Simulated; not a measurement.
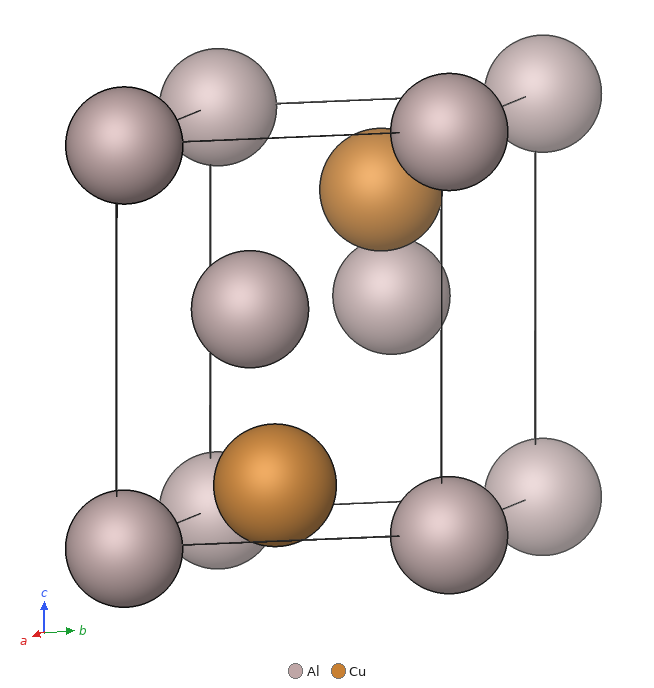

Spheres-only representation of a periodic structure, projected slightly off an axis. One simulation cell is framed, with atoms on its boundary repeated.

Full input:
```yaml
crystal:
  lattice:
    - [4.0349447929, -0.0002572732, -0.0030511259]
    - [-2.0176952016, 3.4833927811, 0.025590642]
    - [-0.0037102578, 0.0337909671, 4.8824695135]
  atoms:
    - { symbol: Al, position: [-0.0635345737, 0.0041780279, -0.0086505655] }
    - { symbol: Al, position: [0.1204054735, 0.5912936052, 0.5216376531] }
    - { symbol: Al, position: [0.6623039578, 0.3122405198, 0.5489259554] }
    - { symbol: Cu, position: [0.4048462827, 0.6412106728, 0.8101216121] }
    - { symbol: Cu, position: [0.8759788596, 0.4510771742, 0.1279653449] }
basis:
  ecutwfc: 420
kpoints:
  mp_grid: { grid: [12, 12, 8] }
hamiltonian:
  xc: lda
scf:
  occupations: { method: gaussian, width: 0.15 }
output:
  forces: true
  stress: true
  eigenvalues: true
```
Run as:
```sh
dft run input.yaml --threads 2 --pin off --max-ram 5120MiB --backend cpu --events-out ev --progress --plain --runs-dir out
```

The numbers come from an electronic-structure code, DFT LDA, scalar-relativistic, plane waves, PAW, using plane waves up to 420 eV, the zone sampled with 12×12×8 points, Gaussian smearing of 0.15 eV, no spin polarisation.

Question: What is the band gap, if any?

Answer: No gap: in this calculation bands cross the Fermi level.

Question: Which way would the volume go on relaxing?

Answer: The computed pressure is 62.2 GPa (compressed: it would expand). The stress isn't hydrostatic: its largest component is 87.1 GPa in size.

Its origin is a structure listed in the Materials Project. The cell was then strained or its atoms displaced on purpose. It was the input of a calculation with the program.

At this level of theory the cell isn't at rest (compressed, at 62 GPa and force components up to 19.9 eV/Å), so its distances can differ from those at equilibrium, the more so the softer the solid.

Time and hardware: the LDA single point behind this (5 atoms in its input) took 57 s on 2 threads of AMD EPYC 7R43 (Zen 3), with a peak memory of 1.1 GiB. The host was shared, so the time is rough. The program was a development build.
